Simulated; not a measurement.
**Mending a single-point calculation on ZrO₂**

System: ZrO₂ (Fm-3m, 3 atoms in the cell).
Method of run 1: DFT, PBE, plane waves, PAW.

The structure derives from an entry of the Crystallography Open Database. Text and figures count atoms from 1; the logs count them from 0 in places.

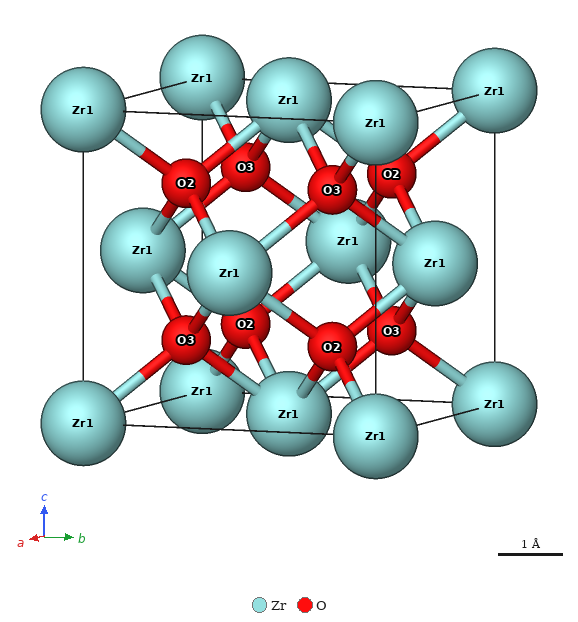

The structure as given in the input (ball-and-stick view of the cell 4 times as large as that of the calculation, set on its symmetry axes, seen slightly off an axis; atoms are numbered from 1 in the order of the input). An atom can appear more than once, as a periodic image.

## The input, run 1
```yaml
crystal:
  lattice:
    - [0.0, 2.4787366388, 2.4787366388]
    - [2.4787366388, 0.0, 2.4787366388]
    - [2.4787366388, 2.4787366388, 0.0]
  atoms:
    - { symbol: Zr, position: [0.0, 0.0, 0.0] }
    - { symbol: O, position: [0.25, 0.25, 0.25] }
    - { symbol: O, position: [0.75, 0.75, 0.75] }
basis:
  ecutwfc: "400 K"
kpoints:
  mp_grid: { grid: [8, 8, 8] }
hamiltonian:
  xc: pbe
scf:
  occupations: { method: gaussian, width: 0.02 }
  max_iter: 75
output:
  forces: true
  eigenvalues: true
  stress: true
```

Launched with:
```bash
dft run input.yaml --threads 1 --pin off --max-ram 2560MiB --backend cpu --events-out ev --progress --plain --runs-dir out
```

Hardware: 1 thread of Arm Neoverse V1, 24 GiB of memory available, shared host.

## Output (run 1)
```
Error: inconsistent input (basis.ecutwfc, kpoints): the smallest per-k basis holds n_pw = 0 plane waves (k-point 1, counted from 0 among those solved) but the deck needs at least 13 band(s) per channel, and no run solves more bands than the smallest per-k basis has plane waves; raise basis.ecutwfc until the smallest per-k basis, which caps the automatic band count, holds at least 13 plane waves
```

Q: What went wrong, and how is the input to be mended?

A: The input was spoiled on purpose: a cutoff in the wrong unit (`basis.ecutwfc`). The program refused the input: “inconsistent input (basis.ecutwfc, kpoints): the smallest per-k basis holds n_pw = 0 plane waves (k-point 1, counted from 0 among those solved) but the deck needs at least 13 band(s) per channel, and no run solves more bands than the smallest per-k basis has plane waves …”

A run of the same system that converges differs from this input as follows (lines with − go, lines with + come):
```diff
-  ecutwfc: "400 K"
+  ecutwfc: 420
-  max_iter: 75
```

## Output, shortened to warnings, some set-up lines, iterations and results (run 2)
```
Basis set: ecut = 420 eV, 609 PW (Γ), exchange–correlation on 48×48×48 points (8 copies of the dense FFT grid, shifted against one another)
Symmetry: 48 space group operations
k-points: 29 of 512
Initial density: superposition of atomic densities (neutral atoms: chi_scale 0, normalization atom), corrected by the library's trained network
[...]
SCF iter   1: F=—  HF=-5323.584521 eV  |F-HF|=—  |Δ(HF+E_count)|=         —  Δρ=2.30e-3  dr2=8.17e-4  ethr=1.77e-3  ⟨swp⟩=6.0  Hψ=2282  notcnv=0
SCF iter   2: F=—  HF=-5323.584431 eV  |F-HF|=—  |Δ(HF+E_count)|=   8.95e-5  Δρ=1.35e-3  dr2=3.07e-4  ethr=3.41e-6  ⟨swp⟩=2.0  Hψ=1160  notcnv=0
SCF iter   3: F=—  HF=-5323.584441 eV  |F-HF|=—  |Δ(HF+E_count)|=   9.86e-6  Δρ=6.71e-4  dr2=2.72e-5  ethr=1.28e-6  ⟨swp⟩=2.0  Hψ=649  notcnv=0
SCF iter   4: F=—  HF=-5323.584473 eV  |F-HF|=—  |Δ(HF+E_count)|=   3.24e-5  Δρ=1.67e-4  dr2=1.62e-6  ethr=1.13e-7  ⟨swp⟩=2.0  Hψ=789  notcnv=0
SCF iter   5: F=-5323.584480 eV  HF=-5323.584480 eV  |F-HF|=9.52e-8  |Δ(HF+E_count)|=   6.24e-6  Δρ=2.16e-5  dr2=3.75e-8  ethr=6.73e-9  ⟨swp⟩=2.0  Hψ=811  notcnv=0
SCF iter   6: F=-5323.584480 eV  HF=-5323.584480 eV  |F-HF|=1.83e-10  |Δ(HF+E_count)|=   1.10e-7  Δρ=2.85e-6  dr2=1.24e-9  ethr=1.56e-10  ⟨swp⟩=2.9  Hψ=1767  notcnv=0
SCF 1 converged in 6 iterations: F = -5323.584480 eV  dr2 = 1.24e-9
SCF converged after 6 iterations
Free energy (F): -5323.584480 eV
Harris-Foulkes:  -5323.584480 eV  (|F-HF|=1.83e-10)
Internal energy: -5323.584480 eV  (E = F + TS)
E sigma→0 (E₀):  -5323.584480 eV
Fermi energy:    15.273751 eV
--- Per-component energies (eV) ---
  E_band       = -29.318543
  E_kinetic    = 695.840014
  E_local      = -1078.994816  (includes V_loc(G=0)·N_el)
  E_nonlocal   = 171.464249
  E_hartree    = 359.469936
  E_xc         = -314.106270
  E_vxc        = -385.763087  (∫ρ·V_xc dr)
  E_paw        = -3269.615720  (= ΣΔE_a)
  E_vpaw       = -150.808745  (= ΣTr[D̂ρ^β])
  E_aug_tail   = 0.005026  (compensation charges beyond the density's cutoff)
  E_ewald      = -1887.646899
  E_smearing   = -0.000000  (= −TS)
  E_closure    = -0.000000  (closes the sum)
  Σ components = -5323.584480   (vs F -5323.584480, Δ=0.00e0)
--- Forces (eV/Å), atoms counted from 1 ---
  atom   1  Zr    -0.00000000     0.00000000    -0.00000000
  atom   2  O      0.00000000     0.00000000     0.00000000
  atom   3  O     -0.00000000     0.00000000     0.00000000
  max |Σ_I F_I| component: 4.63e-18 eV/Å
--- Stress (GPa, compression-positive) ---
       27.190581      -0.000000      -0.000000
       -0.000000      27.190581      -0.000000
       -0.000000      -0.000000      27.190581
  P = ⅓ Tr σ = 27.1906 GPa (271.906 kbar)
```

## The two runs side by side

```tsv
quantity	run 1	run 2
outcome	refused	converged
free energy per atom (eV)	–	−1774.5282
gap on the mesh (eV)	–	3.57
pressure (GPa)	–	27.19
volume per atom (Å³)	–	10.15
largest force (eV/Å)	–	0.000
SCF iterations	–	6
irreducible k-points	–	29
plane waves at Γ	–	609
```

Notes on run 2: The cell is under a pressure of 27 GPa at this level, so it is not at its volume of zero pressure.
